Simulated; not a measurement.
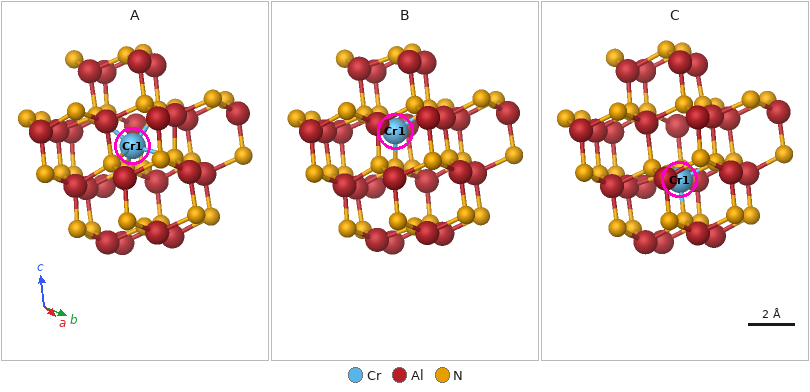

3 geometries from a converged minimum-energy path of a defect cell of composition Al14CrN16 (31 atoms in the cell), shuffled. A ball-and-stick model of the atoms within 5.2 Å of the middle of the path, seen slightly off an axis. The moving atom is ringed, with any periodic copies. Bonds to atoms that aren't drawn are left out.

These are results of DFT PBE, scalar-relativistic, plane waves, PAW, not measurements. Run with plane-wave cutoff 420 eV; k-point mesh 2 × 2 × 2; Gaussian smearing 0.02 eV; 5 movable images; climbing image.

One of them is the converged climbing image. Which?

A. In order along the path, whose images run from 0 to 6: C (image 0, 0.00 eV), A (image 3, +2.49 eV), B (image 5, +1.25 eV). The Cr atom travels furthest, 3.14 Å from end to end, along [−1 0 1], on a path that bends up to 0.46 Å away from the straight line. At the highest image its nearest neighbour (N) is 1.64 Å away, against 1.68 Å at the start, and the surrounding atoms stand up to 0.23 Å off the mean of their end positions.

Limits of the set-up: the periodic images lie only 7.6 Å apart, so the values are limited by the cell's size; an element that often carries a moment was run without spin polarisation.

Cost: 4.5 min on 4 threads of Arm Neoverse V2 (shared host), peak memory 1.8 GiB.
